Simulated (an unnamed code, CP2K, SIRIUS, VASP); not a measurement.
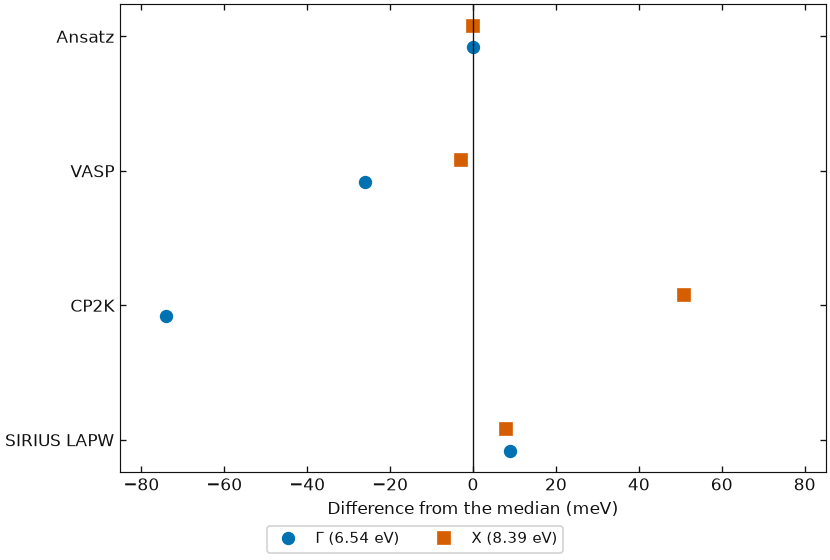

Direct gap at each named k point, for CaF₂, space group Pmc2_1, 6 atoms in the cell; a = 3.53 Å, b = 4.17 Å, c = 5.98 Å, α = 90.00°, β = 90.00°, γ = 90.00°. Four programs ran PBEsol (no spin polarisation, no spin-orbit coupling) on the same cell and 8×7×5 k mesh. The plot shows each result less the median of the plane-wave and all-electron runs, which the legend gives. In reduced coordinates of the cell that was run, X is (0.5, 0, 0). The cell is at −4 GPa in the unnamed code. The smallest gap over all k points computed is less than these values: 6.16 eV in the unnamed code, from the valence top at (−0.5, 0.429, 0) in reduced coordinates to the conduction bottom at Γ.

> What spread should one expect between these programs?

The plane-wave and all-electron programs (unnamed code, SIRIUS LAPW and VASP) agree within 36 meV at these points; their potentials differ as well, also in the shells treated as valence. CP2K departs by up to −74 meV (at Γ).

| program | kind | valence electrons | Γ (eV) | X (eV) |
| --- | --- | --- | --- | --- |
| SIRIUS LAPW | all-electron | – | 6.548 | 8.402 |
| CP2K | local basis | 48 | 6.465 | 8.445 |
| VASP | plane waves | 44 | 6.513 | 8.391 |
| unnamed code | plane waves | 48 | 6.539 | 8.394 |

Settings. all-electron FP-LAPW, Fermi-Dirac smearing of 0.05 eV (SIRIUS 7.12.0). POTENTIAL_UZH Ca GTH-PBE-q10, F GTH-PBE-q7; TZVP-MOLOPT-PBE-GTH basis, Gaussian smearing of 0.05 eV (CP2K). VASP PAW PBE potentials, release 64 (Ca_pv, F), 500 eV cutoff, Gaussian smearing of 0.05 eV (VASP 6.6.1). Unnamed-code PAW, 420 eV cutoff, Gaussian smearing of 0.05 eV (unnamed code).

LDA, GGA and most meta-GGA functionals understate gaps. The usual form of CaF2 is fluorite. The unnamed code and VASP: the PAW data sets were made with another functional. CP2K: the potentials were made for another functional. CP2K: the basis of atomic orbitals isn't converged, which shifts gaps and empty levels.

How long it took:

- unnamed code: 9.9 s of wall time on 2 threads of an Arm Neoverse V2, started by `dft run input.yaml --threads 2 --pin off --max-ram 5632MiB --backend cpu --events-out ev --progress --plain --runs-dir out`.

Each run was timed once on a host shared with other jobs, which can slow it. A time includes anything else that the run computed. The unnamed code was a development build.
